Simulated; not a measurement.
**Energy of K along an even scaling of the cell**

System: K (1 atom in the cell).
Method: Kohn-Sham DFT of a periodic cell, LDA, built-in PAW, no spin polarisation.

The 6 runs differ only in the geometry, by an even scaling of the cell at fixed fractional positions. The structure derives from a Materials Project entry.

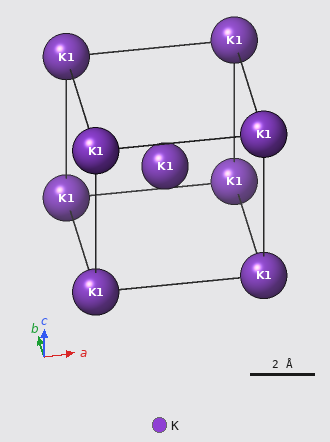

Figure 1. The structure of run 4 (ball-and-stick view of the cell 2 times as large as that of the calculation, set on its symmetry axes, seen at an oblique angle; atoms are numbered from 1 in the order of the input). An atom can appear more than once, as a periodic image.

## Input of run 4
```yaml
crystal:
  lattice:
    - [-2.6975585167, 2.6975585167, 2.6975585167]
    - [2.6975585167, -2.6975585167, 2.6975585167]
    - [2.6975585167, 2.6975585167, -2.6975585167]
  atoms:
    - { symbol: K, position: [0.0, 0.0, 0.0] }
hamiltonian:
  xc: lda
  pseudopotentials: { kind: paw }
kpoints:
  mp_grid: { grid: [7, 7, 7] }
scf:
  occupations: { method: fermi_dirac, width: 0.05 }
output:
  forces: true
  stress: true
  eigenvalues: true
```

Command:
```bash
dft run input.yaml --threads 2 --pin off --max-ram 5632MiB --backend cpu --events-out ev --progress --plain --runs-dir out
```

Lattice vectors (Å) and fractional positions of run 4:
```
  -2.697559    2.697559    2.697559
   2.697559   -2.697559    2.697559
   2.697559    2.697559   -2.697559
K   0.000000  0.000000  0.000000
```

Run 3 differs from it as follows:
```diff
-    - [-2.6975585167, 2.6975585167, 2.6975585167]
-    - [2.6975585167, -2.6975585167, 2.6975585167]
-    - [2.6975585167, 2.6975585167, -2.6975585167]
+    - [-2.6794535516, 2.6794535516, 2.6794535516]
+    - [2.6794535516, -2.6794535516, 2.6794535516]
+    - [2.6794535516, 2.6794535516, -2.6794535516]
```

## Results, with one run withheld

```csv
run,volume per atom (Å³),"free energy per atom, from the lowest run given (meV)",pressure (GPa)
1,73.807,0.00,−0.49
2,75.378,5.01,−0.54
3,76.948,?,?
4,78.519,16.35,−0.62
5,80.089,22.59,−0.65
6,81.659,29.16,−0.68
```

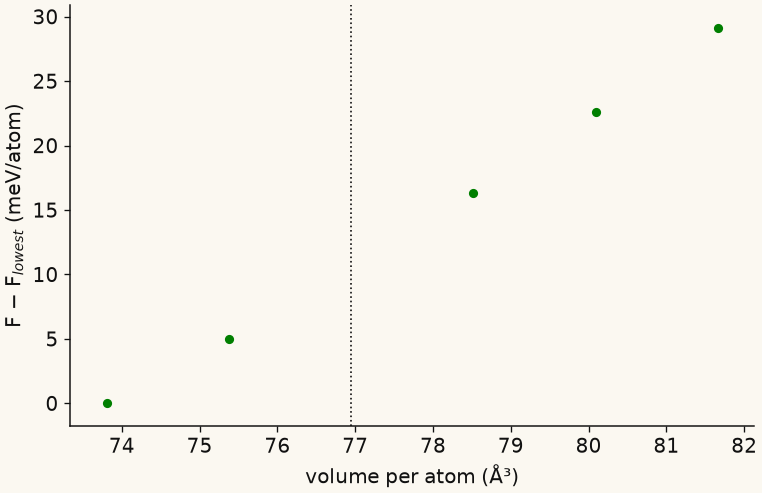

Figure 2. Free energy per atom of the runs given; the dotted line marks run 3.

Fit the runs given and predict run 3.

A cubic polynomial in V^(−2/3) (the Birch–Murnaghan form), fitted to the 5 runs given, misses them by under 0.01 meV per atom. With x = V^(−2/3) − 0.05487 Å⁻², it reads F = 13.624 − 7981.8 x + 5.3585e+05 x² − 2.6554e+06 x³ (meV per atom). At run 3 it gives 10.47 meV per atom, and the run itself gives 10.47. The slope of the fit gives a pressure −dF/dV of −0.58 GPa there, and the run prints −0.58 GPa. The fit has no minimum inside this range.

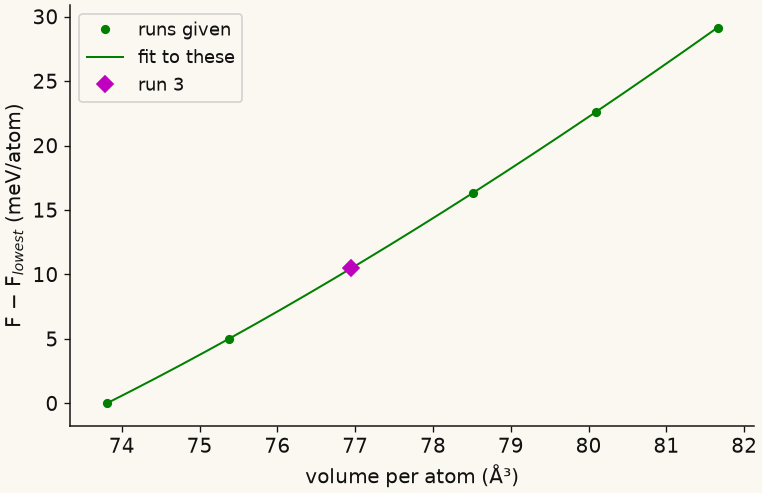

Figure 3. The fit and the withheld run.

## Output, shortened to warnings, some set-up lines, iterations and results (run 3)
```
Basis set: ecut = 420 eV, 1505 PW (Γ)
Symmetry: 48 space group operations
k-points: 20 of 343
Initial density: superposition of atomic densities (neutral atoms: chi_scale 0, normalization atom), corrected by the library's trained network
[...]
SCF iter   1: F=—  HF=-1496.229689 eV  |F-HF|=—  |Δ(HF+E_count)|=         —  Δρ=3.09e-3  dr2=2.53e-3  ethr=1.77e-3  ⟨swp⟩=5.5  Hψ=1355  notcnv=0
SCF iter   2: F=—  HF=-1496.229054 eV  |F-HF|=—  |Δ(HF+E_count)|=   6.35e-4  Δρ=1.54e-3  dr2=5.03e-4  ethr=2.81e-5  ⟨swp⟩=2.1  Hψ=405  notcnv=0
SCF iter   3: F=—  HF=-1496.229046 eV  |F-HF|=—  |Δ(HF+E_count)|=   7.93e-6  Δρ=2.46e-4  dr2=3.47e-5  ethr=5.59e-6  ⟨swp⟩=2.0  Hψ=243  notcnv=0
SCF iter   4: F=—  HF=-1496.229039 eV  |F-HF|=—  |Δ(HF+E_count)|=   6.91e-6  Δρ=4.22e-5  dr2=9.59e-7  ethr=3.85e-7  ⟨swp⟩=2.6  Hψ=260  notcnv=0
SCF iter   5: F=-1496.229039 eV  HF=-1496.229039 eV  |F-HF|=7.82e-8  |Δ(HF+E_count)|=   1.73e-7  Δρ=1.20e-5  dr2=8.95e-8  ethr=1.07e-8  ⟨swp⟩=2.0  Hψ=270  notcnv=0
SCF iter   6: F=-1496.229039 eV  HF=-1496.229039 eV  |F-HF|=3.58e-9  |Δ(HF+E_count)|=   4.15e-8  Δρ=2.52e-6  dr2=3.99e-9  ethr=9.94e-10  ⟨swp⟩=2.5  Hψ=651  notcnv=0
SCF 1 converged in 6 iterations: F = -1496.229039 eV  dr2 = 3.99e-9
SCF converged after 6 iterations
Free energy (F): -1496.229039 eV
Harris-Foulkes:  -1496.229039 eV  (|F-HF|=3.58e-9)
Internal energy: -1496.221930 eV  (E = F + TS)
E sigma→0 (E₀):  -1496.225484 eV
Entropy (-TS):   -0.007109 eV (-7.109 meV/atom)
Fermi energy:    1.382811 eV
--- Per-component energies (eV) ---
  E_band       = -145.498836
  E_kinetic    = 251.500425
  E_local      = -766.535275  (includes V_loc(G=0)·N_el)
  E_nonlocal   = 15.670445
  E_hartree    = 272.776513
  E_xc         = -131.155170
  E_vxc        = -161.150530  (∫ρ·V_xc dr)
  E_paw        = -742.695036  (= ΣΔE_a)
  E_vpaw       = -30.535167  (= ΣTr[D̂ρ^β])
  E_aug_tail   = -0.000003  (compensation charges beyond the density's cutoff)
  E_ewald      = -396.041330
  E_core_change = 0.257500  (= ΣΔE_core)
  E_smearing   = -0.007109  (= −TS)
  E_closure    = 0.000000  (closes the sum)
  Σ components = -1496.229039   (vs F -1496.229039, Δ=0.00e0)
--- Forces (eV/Å), atoms counted from 1 ---
  atom   1  K     -0.00000000    -0.00000000    -0.00000000
  max |Σ_I F_I| component: 6.57e-32 eV/Å
--- Stress (GPa, compression-positive) ---
       -0.579613      -0.000000       0.000000
       -0.000000      -0.579613      -0.000000
        0.000000       0.000000      -0.579613
  P = ⅓ Tr σ = -0.5796 GPa (-5.796 kbar)
```

Run times: 6 timed runs behind this (LDA single point) took 0.56 to 0.64 s of wall time each (median 0.61 s), on 2 threads of Arm Neoverse V1. The hosts were shared with other jobs. The program was a development build.
